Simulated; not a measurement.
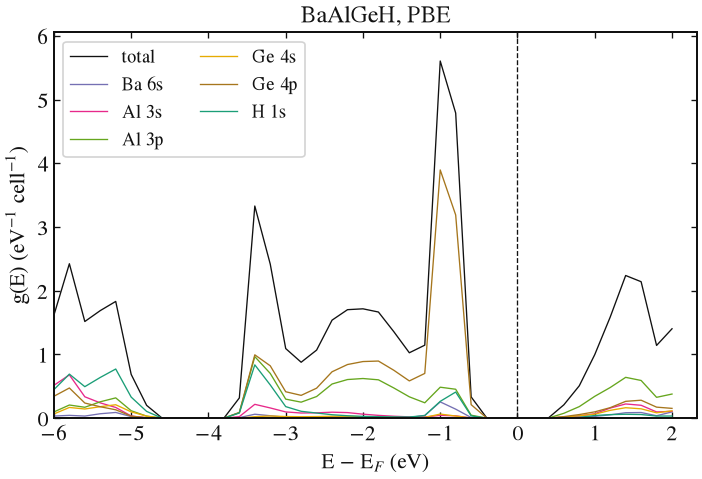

Density of states of BaAlGeH, space group P3m1 (No. 156), 4 atoms in the cell. Method: DFT, PBE, PAW with the program's default frozen-core files, scalar-relativistic, no spin polarisation, 6×6×5 k mesh, 420 eV cutoff, Fermi-Dirac smearing of 0.03 eV. Energies are counted from the Fermi level. The partial curves are projected on Löwdin-orthogonalised atomic shells; they sum to less than the total at higher energies, where shells without a projector contribute.

There is a gap; over the k points computed it is 0.84 eV. By projected weight, the top eV of the valence band is Ge 4p (75 %). The upper group of valence states starts about 3.2 eV under the valence-band top (which lies at −0.4 eV on this axis), with a gap beneath it; it holds about 6 electrons a cell. The tallest peak in the window is at −1.0 eV; by projected weight it is Ge 4p (75 %).

The run behind this (4 atoms in its input) took 72 s on one thread (processor not recorded). The program was a development build.
